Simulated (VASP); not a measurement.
GaAs (space group P6_3mc, No. 186): coordinates from a relaxation with VASP Kohn-Sham DFT of a periodic cell, TPSS, VASP PAW PBE potentials, recommended in VASP 6.6.1.

```xyz
4
Lattice="4.0238 0.0000 0.0000 -2.0119 3.4847 0.0000 0.0000 0.0000 6.6274" Properties=species:S:1:pos:R:3 pbc="T T T"
As    2.0119    1.1616    5.7926
As    0.0000    2.3232    2.4789
Ga    2.0119    1.1616    3.3134
Ga    0.0000    2.3232    6.6271
```

Describe the stacking along c, with columns A (0, 0), B (1/3, 2/3), C (2/3, 1/3) of the hexagonal mesh.

Ga(B) – As(B) – Ga(C) – As(C) (four layers in 6.63 Å).

As layers alone: BC, the hexagonal close-packed type.

Ga: two tetrahedral sites in each hexagonal cell.

Polytype symbol 2H, the symbol of a tetrahedral polytype (number of double layers in the repeat and lattice).

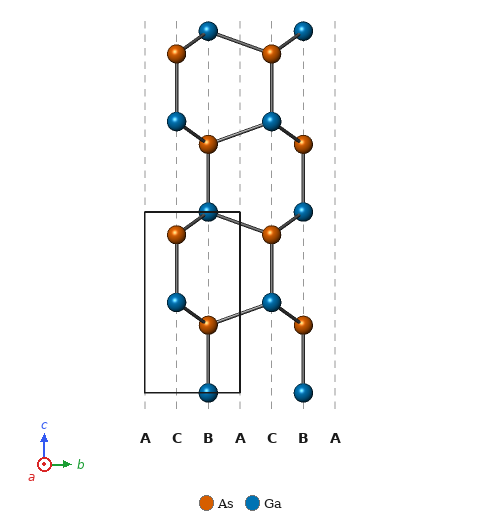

Projection along an edge of the hexagonal mesh, stacking direction c upwards. The dashed lines mark the three columns A (0, 0), B (1/3, 2/3) and C (2/3, 1/3). The sequence starts with the first layer at or above the cell's origin.

Cost: the TPSS cell relaxation behind this (4 atoms in its input) took 20 min of wall time on one MPI rank of AMD EPYC 7R13 (Zen 3). Command: `mpirun -np 1 vasp_std > vasp.out`. The host was shared with other jobs.
